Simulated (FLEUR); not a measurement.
**Energy of YN along an even scaling of the cell**

System: YN (Fm-3m, 2 atoms in the cell).
Method: Kohn-Sham DFT of a periodic cell, PBE, all-electron, no spin polarisation (FLEUR MaX-R8.1 (later development tree)).

The 7 runs differ only in the geometry, by an even scaling of the cell at fixed fractional positions. The structure derives from an entry of the Crystallography Open Database.

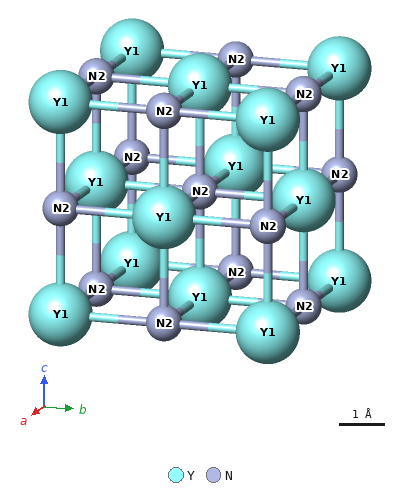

Figure 1. The structure of run 4 (ball-and-stick view of the cell 4 times as large as that of the calculation, set on its symmetry axes, seen slightly off an axis; atoms are numbered from 1 in the order of the input).

## Input of run 4
```
<?xml version="1.0" encoding="UTF-8" standalone="no"?>
<fleurInput fleurInputVersion="0.39">
   <comment>
      YN                                                                                                  
   </comment>
   <calculationSetup>
      <cutoffs Kmax="4.42" Gmax="13.7" GmaxXC="13.7" numbands="0"/>
      <scfLoop itmax="60" minDistance="0.00001" maxIterBroyd="15" imix="Anderson" alpha="0.05" precondParam="0.0" spinf="2.0" sdNocoIR="T"/>
      <coreElectrons ctail="T" frcor="F" kcrel="0" coretail_lmax="0"/>
      <xcFunctional name="pbe" relativisticCorrections="F"/>
      <magnetism jspins="1"/>
      <soc l_soc="F" theta="0.0" phi="0.0" spav="F"/>
      <expertModes spex="0" secvar="F"/>
      <geometryOptimization l_f="T" forcealpha="1.0" forcemix="BFGS" epsdisp="0.0005" epsforce="0.0002"/>
      <ldaU l_linMix="F" mixParam="0.05" spinf="1.0"/>
   </calculationSetup>
   <cell>
      <bzIntegration valenceElectrons="16.0" mode="hist" fermiSmearingEnergy="0.00183747">
         <kPointListSelection listName="default-1"/>
         <!-- k-points included here -->
         <xi:include xmlns:xi="http://www.w3.org/2001/XInclude" href="kpts.xml"> </xi:include>
      </bzIntegration>
      <!-- symmetry operations included here -->
      <xi:include xmlns:xi="http://www.w3.org/2001/XInclude" href="sym.xml"> </xi:include>
      <bulkLattice scale="1.0">
         <bravaisMatrix>
            <row-1>    0.0000000000000000     4.6080971548370995     4.6080971548370995</row-1>
            <row-2>    4.6080971548370995     0.0000000000000000     4.6080971548370995</row-2>
            <row-3>    4.6080971548370995     4.6080971548370995     0.0000000000000000</row-3>
         </bravaisMatrix>
      </bulkLattice>
   </cell>
   <atomSpecies>
      <species name="Yttrium (Y)" element="Y" atomicNumber="39">
         <mtSphere radius="2.51" gridPoints="857" logIncrement="0.015"/>
         <atomicCutoffs lmax="10" lnonsphr="8"/>
         <electronConfig flipSpins="F">
            <coreConfig>(1s1/2) (2s1/2) (2p1/2) (2p3/2) (3s1/2) (3p1/2) (3p3/2) (3d3/2) (3d5/2)</coreConfig>
            <valenceConfig>(4s1/2) (4p1/2) (4p3/2) (5s1/2) (4d3/2) (4d5/2)</valenceConfig>
            <stateOccupation state="(4d3/2)" spinUp="0.200000" spinDown="0.200000"/>
            <stateOccupation state="(4d5/2)" spinUp="0.300000" spinDown="0.300000"/>
         </electronConfig>
         <energyParameters s="5" p="5" d="4" f="4"/>
         <lo type="SCLO" l="0" n="4" eDeriv="0"/>
         <lo type="SCLO" l="1" n="4" eDeriv="0"/>
         <lo type="SCLO" l="1" n="4" eDeriv="1"/>
         <lo type="SCLO" l="2" n="4" eDeriv="2"/>
         <lo type="SCLO" l="3" n="4" eDeriv="2"/>
      </species>
      <species name="Nitrogen (N)" element="N" atomicNumber="7">
         <mtSphere radius="1.63" gridPoints="555" logIncrement="0.019"/>
         <atomicCutoffs lmax="8" lnonsphr="6"/>
         <electronConfig flipSpins="F">
            <coreConfig>(1s1/2)</coreConfig>
            <valenceConfig>(2s1/2) (2p1/2) (2p3/2)</valenceConfig>
            <stateOccupation state="(2p1/2)" spinUp="0.500000" spinDown="0.500000"/>
            <stateOccupation state="(2p3/2)" spinUp="1.000000" spinDown="1.000000"/>
         </electronConfig>
         <energyParameters s="2" p="2" d="3" f="4"/>
         <lo type="SCLO" l="0" n="2" eDeriv="2"/>
         <lo type="SCLO" l="1" n="2" eDeriv="2"/>
         <lo type="SCLO" l="2" n="3" eDeriv="2"/>
      </species>
   </atomSpecies>
   <atomGroups>
      <atomGroup species="Yttrium (Y)">
         <relPos label="                   1">.0000000000 .0000000000 .0000000000</relPos>
         <force calculate="T" relaxXYZ="TTT"/>
      </atomGroup>
      <atomGroup species="Nitrogen (N)">
         <relPos label="                   2">1.000/2.000 1.000/2.000 1.000/2.000</relPos>
         <force calculate="T" relaxXYZ="TTT"/>
      </atomGroup>
   </atomGroups>
   <output dos="F" band="F" slice="F">
      <checks vchk="F" cdinf="F"/>
      <bandDOS minEnergy="-.5*Htr" maxEnergy="0.5*Htr" sigma="0.015" storeEVData="T"/>
      <vacuumDOS vacdos="F" integ="F" star="F" nstars="0" locx1="0.0" locy1="0.0" locx2="0.0" locy2="0.0" nstm="0" tworkf="0.0"/>
      <unfoldingBand unfoldBand="F" supercellX="1" supercellY="1" supercellZ="1"/>
      <plotting iplot="0" polar="F">
         <plot TwoD="T" vec1="  1.0  0.0  0.0" vec2="  0.0  1.0  0.0" vec3="  0.0  0.0  1.0" zero="  0.0  0.0  0.0" file="plot"/>
      </plotting>
      <chargeDensitySlicing numkpt="0" minEigenval="0.0" maxEigenval="0.0" nnne="0" pallst="F"/>
      <specialOutput eonly="F"/>
      <moessbauerParams electricFieldGradient="T" isomerShift="T" coreHyperfine="T" valenceHyperfine="T"/>
      <magneticCircularDichroism mcd="F" energyLo="-10.0" energyUp="0.0"/>
   </output>
  <!-- We include the file relax.xml here to enable relaxations (see documentation) -->
  <xi:include xmlns:xi="http://www.w3.org/2001/XInclude" href="relax.xml"> <xi:fallback/> </xi:include>
</fleurInput>
```

Command:
```bash
inpgen -f crystal.txt -profile fastHighL; fleur_MPI
```

Run 2 has the same physical settings and fractional positions; its lattice vectors (Å) are:
```
   0.000000    2.405543    2.405543
   2.405543    0.000000    2.405543
   2.405543    2.405543    0.000000
```

## Results, with one run withheld

| run | volume per atom (Å³) | free energy per atom, from the lowest run given (meV) | gap on the mesh (eV) |
| --- | --- | --- | --- |
| 1 | 13.630 | 49.47 | 0.12 |
| 2 | 13.920 | ? | ? |
| 3 | 14.210 | 10.95 | 0.20 |
| 4 | 14.500 | 2.21 | 0.24 |
| 5 | 14.790 | 0.00 | 0.27 |
| 6 | 15.080 | 3.17 | 0.30 |
| 7 | 15.370 | 11.56 | 0.33 |

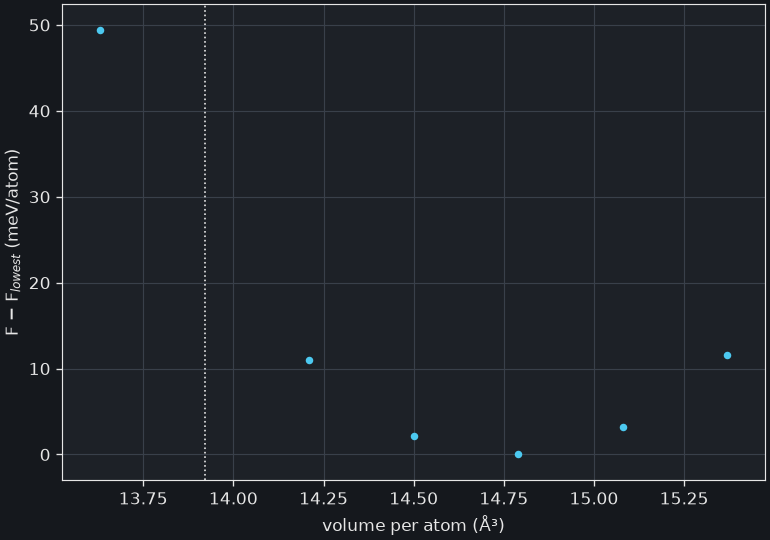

Figure 2. Free energy per atom of the runs given; the dotted line marks run 2.

What should run 2 give?

A cubic polynomial in V^(−2/3) (the Birch–Murnaghan form), fitted to the 6 runs given, misses them by at most 0.09 meV per atom. With x = V^(−2/3) − 0.16757 Å⁻², it reads F = 1.0743 + 1678.2 x + 6.0066e+05 x² + 70795 x³ (meV per atom). At run 2 it gives 26.39 meV per atom, and the run itself gives 26.28. The fit has its minimum at 14.763 Å³ per atom, where V d²F/dV² gives 160 GPa: the bulk modulus at this level, since symmetry fixes the shape and the positions. The gap on the mesh goes, without turning, from 0.12 eV in run 1 to 0.33 eV in run 7; run 2 has 0.16 eV. These are gaps of this functional on this mesh, which can miss the band edges; they aren't the measured gap.

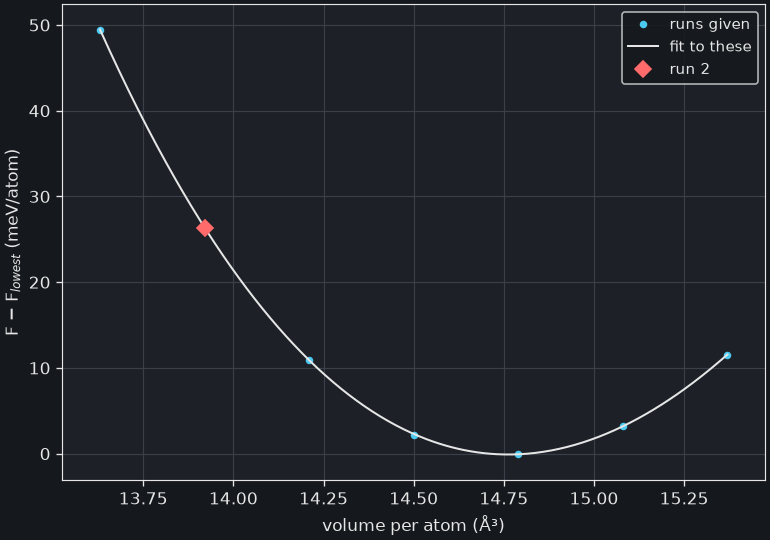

Figure 3. The fit and the withheld run.

## Output (run 2)
```
Welcome to FLEUR        (www.flapw.de)
      MaX-Release 8.1          (www.max-centre.eu)

 ========== k-point set info ==========
 Selected k-point list: default-1
 k-point list type: mesh
 9 x 9 x 9
 Number of k points: 35

 ------------Calculation Setup---------------------------
 Number of MPI-tasks      :            1
 Number of PE/node        :            1
 Number of OMP-threads    :            1
 Most efficient MPI parallelization for:
           1           5           7          35
 Additional eigenvalue parallelization possible
 Number of basis functions:          360
 Approximate size of matrices (H+S) per k-point:         0.002 GB
 --------------------------------------------------------

 Iteration:     1   Distance:      24.68870579 me/bohr^3

 Iteration:     2   Distance:      20.33850092 me/bohr^3

 Iteration:     3   Distance:       6.32523264 me/bohr^3

 Iteration:     4   Distance:       7.18413233 me/bohr^3

 Iteration:     5   Distance:       0.96008958 me/bohr^3

 Iteration:     6   Distance:       0.75144991 me/bohr^3

 Iteration:     7   Distance:       0.24969374 me/bohr^3

 Iteration:     8   Distance:       0.66953875 me/bohr^3

 Iteration:     9   Distance:       0.04366512 me/bohr^3

 Iteration:    10   Distance:       0.05003794 me/bohr^3

 Iteration:    11   Distance:       0.00454717 me/bohr^3

 Iteration:    12   Distance:       0.00061015 me/bohr^3

 Iteration:    13   Distance:       0.00038715 me/bohr^3

 Iteration:    14   Distance:       0.00006552 me/bohr^3

 Iteration:    15   Distance:       0.00007057 me/bohr^3

 Iteration:    16   Distance:       0.00005824 me/bohr^3

 Iteration:    17   Distance:       0.00002704 me/bohr^3

 Iteration:    18   Distance:       0.00001178 me/bohr^3

 Iteration:    19   Distance:       0.00001361 me/bohr^3

 Iteration:    20   Distance:       0.00000781 me/bohr^3

 ********************************************************************
 Run finished successfully
 Stop message:
   all done
 ********************************************************************
```

Wall times with 2 atoms in the input: PBE equation of state (6 runs), 16 to 21 s each; PBE single point, 31 s. They ran on one thread of Intel Xeon 6975P-C (Granite Rapids). This isn't a like-for-like benchmark. The hosts were shared with other jobs, which can slow a run.
